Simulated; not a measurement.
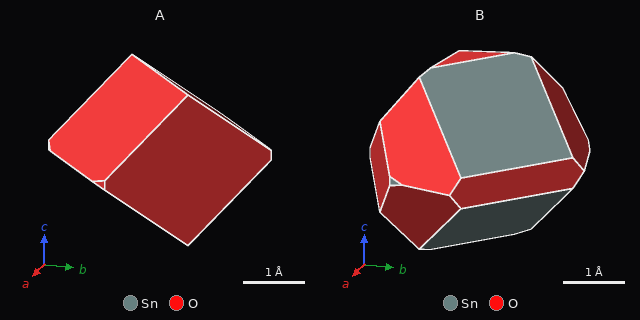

Computed Voronoi cells of the 2 sites of this structure, drawn to one scale and in one orientation; each face has the colour of the neighbour behind it.

SnO2, space group P4_2/mnm (No. 136), a = 4.769 Å, b = 4.769 Å, c = 3.212 Å, α = 90.00°, β = 90.00°, γ = 90.00°

| site | Wyckoff | x | y | z |
| --- | --- | --- | --- | --- |
| Sn | 2a | 0.0000 | 0.0000 | 0.0000 |
| O | 4f | 0.3063 | 0.3063 | 0.0000 |

Source: the geometry relaxed with the program, DFT PBEsol, scalar-relativistic, plane waves, PAW.

Question: Which cell belongs to which site?

Answer: A is Sn (6 faces above 1 % of the solid angle, 9.0 Å³, facing only O); B is O (14 faces above 1 % of the solid angle, 13.7 Å³, facing Sn 50 %, O 50 %).

The PBEsol elastic-constant run behind this (6 atoms in its input) needed 2.7 min of wall time on 2 threads of Arm Neoverse V1, with a peak memory of 0.51 GiB. The host was shared with other jobs. The program was a development build.
